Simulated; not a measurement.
**Geometry relaxation of Bi**

Bi (1 atom in the cell), computed with DFT LDA, scalar-relativistic, plane waves, PAW, no spin polarisation.

The structure derives from a Materials Project entry. Figures and captions count atoms from 1; the log counts them from 0 in places.

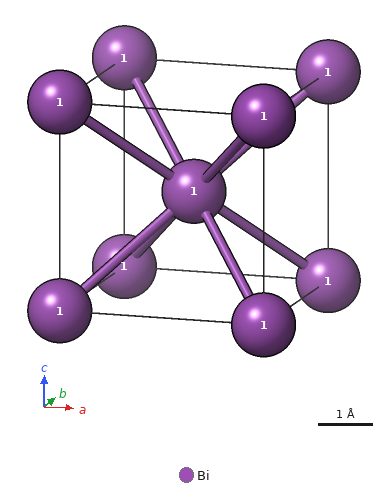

*The starting structure (ball-and-stick view of the cell 2 times as large as that of the calculation, set on its symmetry axes, seen slightly off an axis; atoms are numbered from 1 in the order of the input).*

### Input
```yaml
crystal:
  lattice:
    - [-1.9814305318, 1.9814305318, 1.9814305318]
    - [1.9814305318, -1.9814305318, 1.9814305318]
    - [1.9814305318, 1.9814305318, -1.9814305318]
  atoms:
    - { symbol: Bi, position: [0.0, 0.0, 0.0] }
basis:
  ecutwfc: 420
kpoints:
  mp_grid: { grid: [16, 16, 16] }
hamiltonian:
  xc: lda
scf:
  occupations: { method: gaussian, width: 0.1 }
output:
  forces: true
  stress: true
  eigenvalues: true
  write_density: true
  write_potential: true
  elf: true
  volumetric_format: npy
relax:
  adjacent_minimum: "off"
  f_tol: 0.005
  max_steps: 80
  cell: { stress_tol: 0.05 }
```

Launched with:
```bash
dft run input.yaml --threads 1 --pin off --max-ram 3072MiB --backend cpu --events-out ev --progress --plain --runs-dir out
```

### What the program printed
```
Engine: dft, x86_64-unknown-linux-gnu
Pseudopotentials: kind: paw
Pseudopotential: Bi, paw, valence charge 15, recommended cutoff 420 eV (normal), Bi.paw
Functional definition: SPW92
  exchange = slater_x
  correlation = pw_c
Crystal: 1 atoms, lattice volume = 31.117 Å³
Basis set: ecut = 420 eV, 603 PW (Γ)
Bands: 12, of which v1, the nominal top of the filled ones, is band 8 counted from 1 (7 counted from 0)
Symmetry: 48 space group operations
Space group: Im-3m (ITA 229), of the structure as read, at distance tolerance 3.1e-5 Å
k-points: 145 of 4096
Non-local potential: Bi, projectors of the file, l = 0: 2, l = 1: 2, l = 2: 2, l = 3: 2
PAW form: soft (Blöchl's): semilocal exchange-correlation on the pseudo side does not see the compensation charge
PAW frozen core: Bi, regenerated for the run's functional, and the local potential with it (the file was generated under x = pbe(κ = 0.804, μ = 0.2195149727645171), c = pbe(β = 0.06672455060314922))
PAW one-centre angular grid: Bi, 590 points (default); XC on 64 Gauss nodes
Initial density: superposition of atomic densities (neutral atoms: chi_scale 0, normalization atom), corrected by the library's trained network
Initial wavefunctions: pseudopotential atomic-orbital guess
Functional: x = slater, c = lda
SCF iter   1: F=—  HF=-12085.746285 eV  |F-HF|=—  |Δ(HF+E_count)|=         —  Δρ=3.06e-3  dr2=1.49e-3  ethr=1.77e-3  ⟨swp⟩=5.3  Hψ=9939  notcnv=0
preconditioner: auto → Kerker (q_TF=auto, 2.416 Å⁻¹)  [metal: Δε(μ)=0.017 eV  Ē_g=24.074 eV  σ=0.100 eV  W_gap=0.10  n_scr=12 (ndim 8)  ℏωp=25.8 eV  f_vac=0.000  D(μ)=0.91/eV (n_scr^D=12)]
SCF iter   2: F=—  HF=-12085.745515 eV  |F-HF|=—  |Δ(HF+E_count)|=   7.70e-4  Δρ=1.90e-3  dr2=5.91e-4  ethr=9.92e-6  ⟨swp⟩=2.5  Hψ=3879  notcnv=0
SCF iter   3: F=—  HF=-12085.745399 eV  |F-HF|=—  |Δ(HF+E_count)|=   1.16e-4  Δρ=4.97e-4  dr2=6.60e-5  ethr=3.94e-6  ⟨swp⟩=2.0  Hψ=2537  notcnv=0
SCF iter   4: F=—  HF=-12085.745375 eV  |F-HF|=—  |Δ(HF+E_count)|=   2.43e-5  Δρ=2.44e-4  dr2=1.97e-5  ethr=4.40e-7  ⟨swp⟩=3.0  Hψ=2849  notcnv=0
SCF iter   5: F=—  HF=-12085.745367 eV  |F-HF|=—  |Δ(HF+E_count)|=   8.04e-6  Δρ=5.70e-5  dr2=1.09e-6  ethr=1.32e-7  ⟨swp⟩=2.7  Hψ=2919  notcnv=0
SCF iter   6: F=-12085.745366 eV  HF=-12085.745366 eV  |F-HF|=6.92e-8  |Δ(HF+E_count)|=   4.58e-7  Δρ=1.72e-5  dr2=6.76e-8  ethr=6.67e-10  ⟨swp⟩=9.4  Hψ=12570  notcnv=0
SCF 1 converged in 6 iterations: F = -12085.745366 eV  dr2 = 6.76e-8
  greatest PAW one-centre occupation: 0.988 electrons in one spin orbital (limit 2), on the Bi atom at site 0 (counted from 0), in its partial waves of l = 2
relax step   1: F+E_penalty+E_count = -12085.74536634 eV  Δ(F+E_penalty+E_count) = +0.000e0 eV  max|allowed force component| = 0.000e0 eV/Å  Δτ_max = 0.0000 Å  P = -3.319 GPa  Ω = 31.117 Å³  (6 SCF iters, dr2 threshold 1.00e-7 eV, accepted)
Crystal: 1 atoms, lattice volume = 28.843 Å³
Basis set: ecut = 420 eV, 555 PW (Γ)
Initial density: handed on by an earlier stage of this run
Initial wavefunctions: those handed on with the density
iter 1 solved again at ethr=1.78e-6 eV; its pass at ethr=3.10e-3 eV (dr2=2.66e-4 eV) is discarded
SCF iter   1: F=—  HF=-12085.765226 eV  |F-HF|=—  |Δ(HF+E_count)|=         —  Δρ=1.16e-3  dr2=2.70e-4  ethr=1.78e-6  ⟨swp⟩=3.0  Hψ=16886  notcnv=0
preconditioner: auto → Kerker (q_TF=auto, 2.447 Å⁻¹)  [metal: Δε(μ)=0.033 eV  Ē_g=24.438 eV  σ=0.100 eV  W_gap=0.18  n_scr=12 (ndim 8)  ℏωp=26.8 eV  f_vac=0.000  D(μ)=0.60/eV (n_scr^D=0)]
SCF iter   2: F=—  HF=-12085.765169 eV  |F-HF|=—  |Δ(HF+E_count)|=   5.73e-5  Δρ=7.03e-4  dr2=1.05e-4  ethr=1.78e-6  ⟨swp⟩=1.0  Hψ=1740  notcnv=0
SCF iter   3: F=—  HF=-12085.765150 eV  |F-HF|=—  |Δ(HF+E_count)|=   1.91e-5  Δρ=9.90e-5  dr2=2.66e-6  ethr=7.02e-7  ⟨swp⟩=1.1  Hψ=1783  notcnv=0
SCF iter   4: F=—  HF=-12085.765149 eV  |F-HF|=—  |Δ(HF+E_count)|=   9.80e-7  Δρ=1.65e-5  dr2=1.00e-7  ethr=1.77e-8  ⟨swp⟩=2.2  Hψ=2171  notcnv=0
SCF iter   5: F=-12085.765149 eV  HF=-12085.765149 eV  |F-HF|=2.66e-9  |Δ(HF+E_count)|=   2.28e-8  Δρ=3.28e-6  dr2=3.65e-9  ethr=6.67e-10  ⟨swp⟩=10.2  Hψ=11898  notcnv=0
SCF 2 converged in 5 iterations: F = -12085.765149 eV  dr2 = 3.65e-9
relax step   2: F+E_penalty+E_count = -12085.76514889 eV  Δ(F+E_penalty+E_count) = -1.978e-2 eV  max|allowed force component| = 0.000e0 eV/Å  Δτ_max = 0.0000 Å  P = +0.934 GPa  Ω = 28.843 Å³  energy of the carried Pulay correction = +3.931e-4 eV  (5 SCF iters, dr2 threshold 1.00e-7 eV, accepted)
Crystal: 1 atoms, lattice volume = 29.314 Å³
iter 1 solved again at ethr=1.68e-7 eV; its pass at ethr=3.10e-3 eV (dr2=2.52e-5 eV) is discarded
SCF iter   1: F=—  HF=-12085.766231 eV  |F-HF|=—  |Δ(HF+E_count)|=         —  Δρ=2.64e-4  dr2=1.44e-5  ethr=1.68e-7  ⟨swp⟩=3.1  Hψ=16098  notcnv=0
preconditioner: auto → Kerker (q_TF=auto, 2.440 Å⁻¹)  [metal: Δε(μ)=0.051 eV  Ē_g=24.367 eV  σ=0.100 eV  W_gap=0.27  n_scr=12 (ndim 8)  ℏωp=26.6 eV  f_vac=0.000  D(μ)=0.64/eV (n_scr^D=0)]
SCF iter   2: F=—  HF=-12085.766227 eV  |F-HF|=—  |Δ(HF+E_count)|=   3.21e-6  Δρ=1.61e-4  dr2=5.61e-6  ethr=9.58e-8  ⟨swp⟩=1.0  Hψ=1740  notcnv=0
SCF iter   3: F=—  HF=-12085.766226 eV  |F-HF|=—  |Δ(HF+E_count)|=   1.12e-6  Δρ=2.30e-5  dr2=1.39e-7  ethr=3.74e-8  ⟨swp⟩=2.0  Hψ=2494  notcnv=0
SCF iter   4: F=-12085.766226 eV  HF=-12085.766226 eV  |F-HF|=1.04e-9  |Δ(HF+E_count)|=   6.82e-9  Δρ=3.28e-6  dr2=3.70e-9  ethr=6.67e-10  ⟨swp⟩=10.2  Hψ=11696  notcnv=0
SCF 3 converged in 4 iterations: F = -12085.766226 eV  dr2 = 3.70e-9
relax step   3: F+E_penalty+E_count = -12085.76622632 eV  Δ(F+E_penalty+E_count) = -1.077e-3 eV  max|allowed force component| = 0.000e0 eV/Å  Δτ_max = 0.0000 Å  P = -0.126 GPa  Ω = 29.314 Å³  energy of the carried Pulay correction = +3.094e-4 eV  (4 SCF iters, dr2 threshold 1.00e-7 eV, accepted)
Crystal: 1 atoms, lattice volume = 29.257 Å³
iter 1 solved again at ethr=1.67e-9 eV; its pass at ethr=3.10e-3 eV (dr2=2.51e-7 eV) is discarded
SCF iter   1: F=—  HF=-12085.766259 eV  |F-HF|=—  |Δ(HF+E_count)|=         —  Δρ=3.09e-5  dr2=1.90e-7  ethr=1.67e-9  ⟨swp⟩=4.0  Hψ=15987  notcnv=0
preconditioner: auto → Kerker (q_TF=auto, 2.441 Å⁻¹)  [metal: Δε(μ)=0.050 eV  Ē_g=24.375 eV  σ=0.100 eV  W_gap=0.27  n_scr=12 (ndim 8)  ℏωp=26.6 eV  f_vac=0.000  D(μ)=0.64/eV (n_scr^D=0)]
SCF iter   2: F=—  HF=-12085.766259 eV  |F-HF|=—  |Δ(HF+E_count)|=   4.72e-8  Δρ=1.84e-5  dr2=6.94e-8  ethr=1.26e-9  ⟨swp⟩=1.0  Hψ=1740  notcnv=0
SCF iter   3: F=-12085.766259 eV  HF=-12085.766259 eV  |F-HF|=1.60e-10  |Δ(HF+E_count)|=   1.72e-8  Δρ=2.49e-6  dr2=1.55e-9  ethr=2.63e-10  ⟨swp⟩=9.2  Hψ=11414  notcnv=0
SCF 4 converged in 3 iterations: F = -12085.766259 eV  dr2 = 1.55e-9
relax step   4: F+E_penalty+E_count = -12085.76625925 eV  Δ(F+E_penalty+E_count) = -3.293e-5 eV  max|allowed force component| = 0.000e0 eV/Å  Δτ_max = 0.0000 Å  P = -0.004 GPa  Ω = 29.257 Å³  energy of the carried Pulay correction = +3.194e-4 eV  (3 SCF iters, dr2 threshold 3.95e-8 eV, accepted)
Initial wavefunctions: pseudopotential atomic-orbital guess (no wavefunctions were taken with the density)
iter 1 solved again at ethr=1.23e-7 eV; its pass at ethr=3.10e-3 eV (dr2=1.85e-5 eV) is discarded
SCF iter   1: F=—  HF=-12085.765913 eV  |F-HF|=—  |Δ(HF+E_count)|=         —  Δρ=8.01e-5  dr2=3.58e-7  ethr=1.23e-7  ⟨swp⟩=3.1  Hψ=15007  notcnv=0
SCF iter   2: F=—  HF=-12085.765918 eV  |F-HF|=—  |Δ(HF+E_count)|=   4.88e-6  Δρ=4.13e-5  dr2=8.68e-8  ethr=2.39e-9  ⟨swp⟩=2.7  Hψ=2832  notcnv=0
SCF iter   3: F=—  HF=-12085.765918 eV  |F-HF|=—  |Δ(HF+E_count)|=  2.02e-10  Δρ=4.38e-6  dr2=1.34e-9  ethr=5.79e-10  ⟨swp⟩=2.3  Hψ=2654  notcnv=0
SCF iter   4: F=—  HF=-12085.765918 eV  |F-HF|=—  |Δ(HF+E_count)|=  1.20e-10  Δρ=3.09e-7  dr2=2.07e-11  ethr=8.93e-12  ⟨swp⟩=2.0  Hψ=2096  notcnv=0
SCF iter   5: F=-12085.765918 eV  HF=-12085.765918 eV  |F-HF|=0.00e0  |Δ(HF+E_count)|=  6.73e-11  Δρ=6.40e-8  dr2=6.79e-13  ethr=1.00e-12  ⟨swp⟩=7.4  Hψ=9078  notcnv=0
SCF 5 converged in 5 iterations: F = -12085.765918 eV  dr2 = 6.79e-13
relax step   5: F+E_penalty+E_count = -12085.76591832 eV  Δ(F+E_penalty+E_count) = +3.409e-4 eV  max|allowed force component| = 0.000e0 eV/Å  Δτ_max = 0.0000 Å  P = -0.001 GPa  Ω = 29.257 Å³  stress off target by 1.47e-3 GPa  SCF on the basis re-selected at this cell (its energy is not comparable with the rows above)  (5 SCF iters)
```

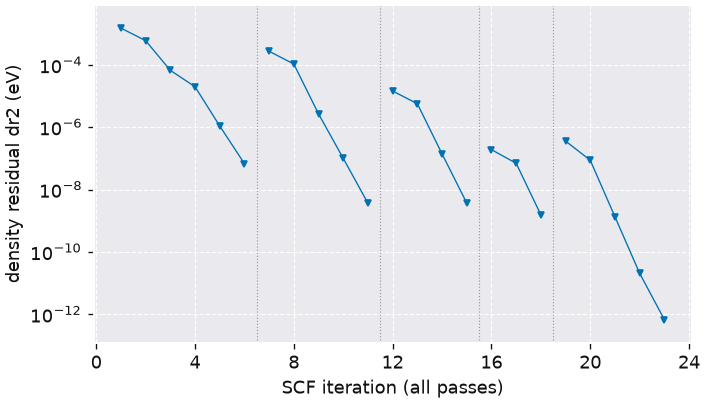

*Convergence of the self-consistent field: density residual dr2 against the SCF iteration. The dotted lines part the SCF passes of the relaxation: geometry steps, rejected trials and re-solves on a re-selected basis.*

The 5 passes take 3 to 6 iterations each, 23 in all.

```
basis re-selected at this cell: Δ(F+E_penalty+E_count) = +3.409e-4 eV, ΔP = +0.002 GPa vs the last step (what re-selecting the basis moved, of the pressure what is left beyond the Pulay correction that the steps carried, after the strain that the cell walked since its last selection, with what the two solves' SCF thresholds leave and, on support functions, any second-order correction that the steps lacked; it is no measure of the basis error at this ecutwfc). This SCF's stress stands 1.47e-3 GPa from its target on what of the cell is left free (relax.cell.stress_tol is 5.00e-2 GPa) and its largest allowed force component is 0.00e0 eV/Å (relax.f_tol is 5.00e-3 eV/Å): within both
SCF converged after 5 iterations
Free energy (F): -12085.765918 eV
Harris-Foulkes:  -12085.765918 eV  (|F-HF|=0.00e0)
Internal energy: -12085.762737 eV  (E = F + TS)
E sigma→0 (E₀):  -12085.764328 eV
Entropy (-TS):   -0.003182 eV (-3.182 meV/atom)
Fermi energy:    12.412173 eV
--- Per-component energies (eV) ---
  E_band       = -71.859659
  E_kinetic    = 303.980791
  E_local      = -1356.872572  (includes V_loc(G=0)·N_el)
  E_nonlocal   = 563.712169
  E_hartree    = 425.906048
  E_xc         = -151.207942
  E_vxc        = -145.545387  (∫ρ·V_xc dr)
  E_paw        = -10352.732072  (= ΣΔE_a)
  E_vpaw       = -288.946214  (= ΣTr[D̂ρ^β])
  E_aug_tail   = -0.000527  (compensation charges beyond the density's cutoff)
  E_ewald      = -1518.543747
  E_core_change = -0.004885  (= ΣΔE_core)
  E_smearing   = -0.003182  (= −TS)
  E_closure    = 0.000000  (closes the sum)
  Σ components = -12085.765918   (vs F -12085.765918, Δ=0.00e0)
--- Forces (eV/Å), atoms counted from 1 ---
  atom   1  Bi    -0.00000000     0.00000000     0.00000000
  max |Σ_I F_I| component: 2.63e-31 eV/Å
--- Stress (GPa, compression-positive) ---
       -0.001470       0.000000       0.000000
       -0.000000      -0.001470      -0.000000
       -0.000000       0.000000      -0.001470
  P = ⅓ Tr σ = -0.0015 GPa (-0.015 kbar)
--- Band table (eV; the first three rows and the last of 145) ---
  k-point 0: bands = ["-10.5373", "-10.5373", "-10.5373", "-10.3761", "-10.3761", "-1.5738", "17.9230", "17.9230", "17.9230", "22.4304", "22.9806", "22.9806"]
  k-point 1: bands = ["-10.5392", "-10.5341", "-10.5276", "-10.3783", "-10.3764", "-1.4973", "17.1036", "17.6771", "17.8476", "22.2473", "22.6377", "22.8698"]
  k-point 2: bands = ["-10.5447", "-10.5256", "-10.4999", "-10.3844", "-10.3774", "-1.2688", "15.4157", "17.0698", "17.6279", "21.2620", "22.0548", "22.7495"]
  k-point 144: bands = ["-10.5533", "-10.5533", "-10.2994", "-10.2994", "-10.2994", "4.1642", "10.4774", "10.4774", "10.4774", "16.0023", "16.0023", "27.9013"]
--- Relaxed structure (4 steps of the walk, 4 accepted, 1 SCFs on fresh bases) ---
  F+E_penalty+E_count = -12085.76591832 eV   max|allowed force component| = 0.000e0 eV/Å   (the final SCF, on the basis selected at the relaxed cell)
  cell:  # Å, volume = 29.2571 Å³
    - [-1.941140336731196, 1.941140336731196, 1.941140336731196]
    - [1.941140336731196, -1.941140336731196, 1.941140336731196]
    - [1.941140336731196, 1.941140336731196, -1.941140336731196]
  atoms:
    - { symbol: Bi, position: [0.0, 0.0, 0.0] }
```

### Trajectory as extended XYZ (Å, eV, eV/Å), 5 frames, from step=1 to step=5
```
1
Lattice="-1.9814 1.9814 1.9814 1.9814 -1.9814 1.9814 1.9814 1.9814 -1.9814" Properties=species:S:1:pos:R:3:forces:R:3 step=1 energy=-12085.74537 pressure_GPa=-3.32
Bi    0.0000    0.0000    0.0000    0.0000   0.0000   0.0000
1
Lattice="-1.9319 1.9319 1.9319 1.9319 -1.9319 1.9319 1.9319 1.9319 -1.9319" Properties=species:S:1:pos:R:3:forces:R:3 step=2 energy=-12085.76515 pressure_GPa=0.93
Bi    0.0000    0.0000    0.0000    0.0000   0.0000   0.0000
1
Lattice="-1.9424 1.9424 1.9424 1.9424 -1.9424 1.9424 1.9424 1.9424 -1.9424" Properties=species:S:1:pos:R:3:forces:R:3 step=3 energy=-12085.76623 pressure_GPa=-0.13
Bi    0.0000    0.0000    0.0000    0.0000   0.0000   0.0000
1
Lattice="-1.9411 1.9411 1.9411 1.9411 -1.9411 1.9411 1.9411 1.9411 -1.9411" Properties=species:S:1:pos:R:3:forces:R:3 step=4 energy=-12085.76626 pressure_GPa=-0.00
Bi    0.0000    0.0000    0.0000    0.0000   0.0000   0.0000
1
Lattice="-1.9411 1.9411 1.9411 1.9411 -1.9411 1.9411 1.9411 1.9411 -1.9411" Properties=species:S:1:pos:R:3:forces:R:3 step=5 energy=-12085.76592 pressure_GPa=-0.00
Bi    0.0000    0.0000    0.0000    0.0000   0.0000   0.0000
```

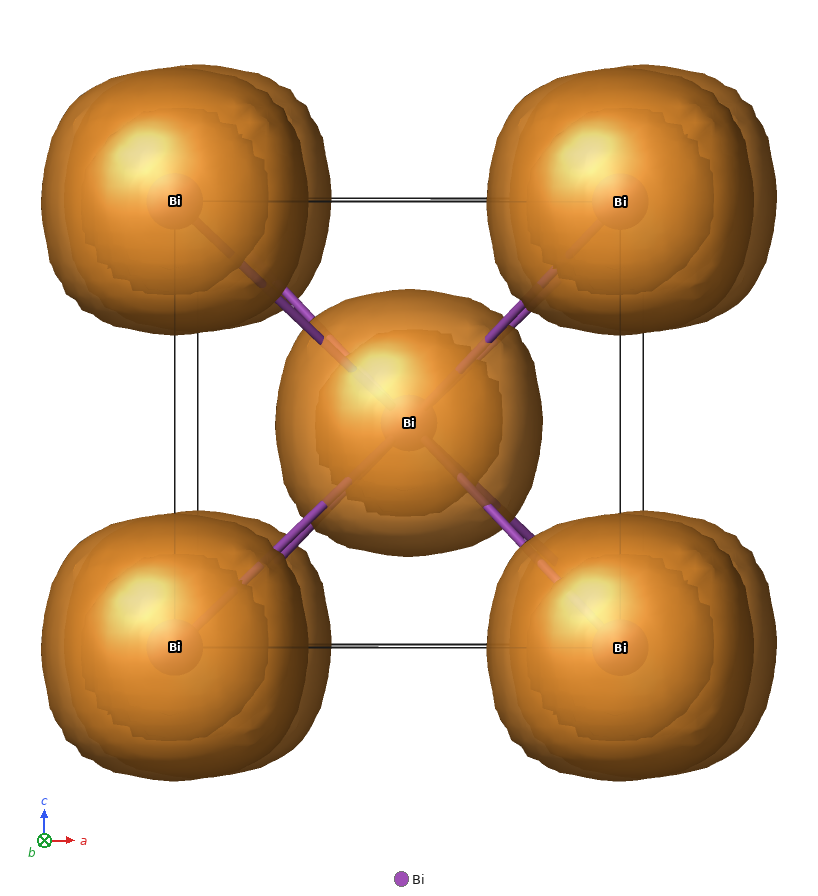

*Isosurface of the ELF at 0.4 (orange), seen at an oblique angle. Only the valence region is drawn (cores and ρ < 0.01 e/Å³ removed). Sticks mark near contacts. The outline is the cell set on symmetry axes.*

Along the contacts the grid gives the following. Bi–Bi (3.36 Å): the ELF is about 0.30 at the midpoint (no localised pair between them). In a PAW calculation such maps are meaningful between the atoms, not at the nuclei.

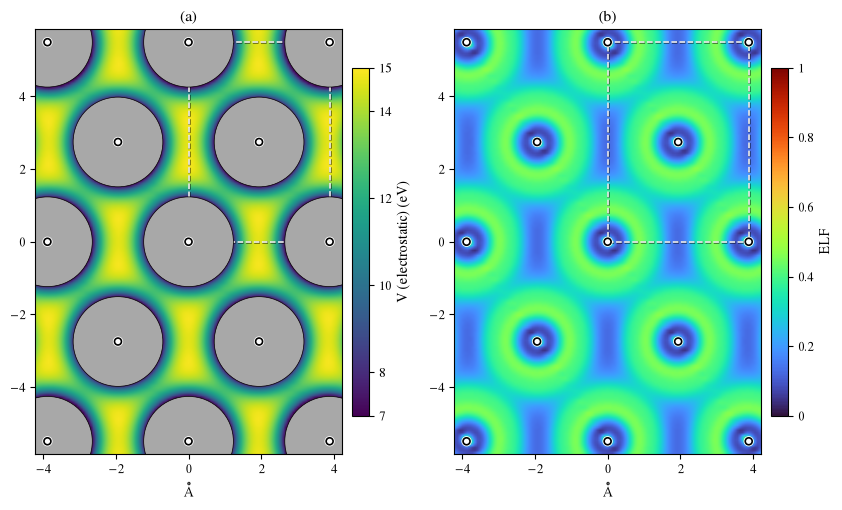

*(a) electrostatic potential (local pseudopotential plus Hartree) felt by an electron; (b) ELF on the (11̄0) plane of the conventional cell. Circles mark the nuclei in the plane (Bi). Grey discs, where drawn, cover atomic cores.*

The section cuts through Bi sites. Bi–Bi (3.36 Å): the ELF is about 0.30 at the midpoint (no localised pair between them). The strong features right at Bi lie inside the PAW spheres (semicore, d or f shells) and say nothing about bonding. Outside the cores the potential energy rises away from the atoms and is highest about 2.0 Å from the nearest atoms; outside the discs it spans about 8 eV, and its zero is arbitrary.

### Key numbers

- outcome: converged
- space group (tolerance 0.01 Å): Im-3m (229)
- electrons treated: 15
- free energy: −12085.7659 eV
- Fermi energy: 12.412 eV
- gap on the k-point mesh: none (metallic)
- pressure: 0.00 GPa
- final volume: 29.26 Å³
- largest force (length of the vector) at the end: under 0.001 eV/Å
- final cell: a = 3.362 Å, b = 3.362 Å, c = 3.362 Å, α = 109.47°, β = 109.47°, γ = 109.47°
- hardware: 1 thread of AMD EPYC (Zen 3), 189 GiB of memory available, shared host
- wall time: 39 s
- peak memory: 0.36 GiB

### Remarks

Spin–orbit coupling is left out, which matters for Bi.
